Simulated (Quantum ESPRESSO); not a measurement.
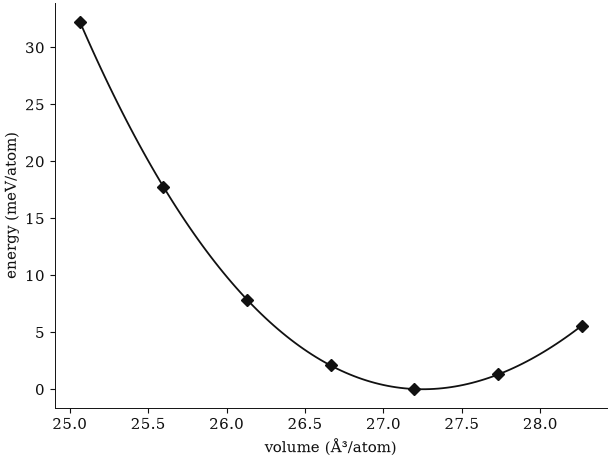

Plotted: energy against volume for PbS, space group Cmcm (No. 63).

Starting cell:
```cif
data_structure
_symmetry_space_group_name_H-M 'P 1'
_symmetry_Int_Tables_number 1
_cell_length_a 6.3421
_cell_length_b 6.3421
_cell_length_c 4.2793
_cell_angle_alpha 90.000
_cell_angle_beta 90.000
_cell_angle_gamma 141.710
_cell_volume 106.65
loop_
_atom_site_label
_atom_site_type_symbol
_atom_site_fract_x
_atom_site_fract_y
_atom_site_fract_z
_atom_site_occupancy
Pb1 Pb 0.13056 0.86944 0.25000 1
Pb2 Pb 0.86944 0.13056 0.75000 1
S1 S 0.35480 0.64520 0.25000 1
S2 S 0.64520 0.35480 0.75000 1
```

Computed with Quantum ESPRESSO 7.5: plane-wave DFT, no spin polarisation; energies at scaled volumes of the given cell, shape and fractions fixed, counted from the fit's minimum, third-order Birch-Murnaghan fit. Level: PBE.

k mesh 7×7×6; occupations Fermi–Dirac; smearing width 0.05 eV; potentials SSSP 1.3 efficiency PBE; wave cutoff 748.3 eV; density cutoff 5987 eV.

From this curve and the settings, what does the calculation give for the pressure at the same points?

The pressure falls from 4.99 GPa at volume 25.06 Å³/atom to −1.79 GPa at 28.26 Å³/atom, and changes sign near 27.20 Å³/atom.

```
volume (Å³/atom)  pressure (GPa)
           25.06            4.99
           25.60            3.54
           26.13            2.24
           26.66            1.06
           27.20            0.01
           27.73           -0.94
           28.26           -1.79
```

Caveats: spin-orbit coupling left out, heavy elements; the atomic fractions, and in a volume scan the shape, are frozen while scaling, which makes layered, chain and framework solids too stiff.

Timing: the PBE equation of state behind this (4 atoms in its input) needed 15 min of wall time on 2 MPI ranks of Arm Neoverse V2. The command was `OMP_NUM_THREADS=1 mpirun -n 2 pw.x -nk 2 -in pw.in > pw.out`. The host was shared with other jobs, which can slow a run.
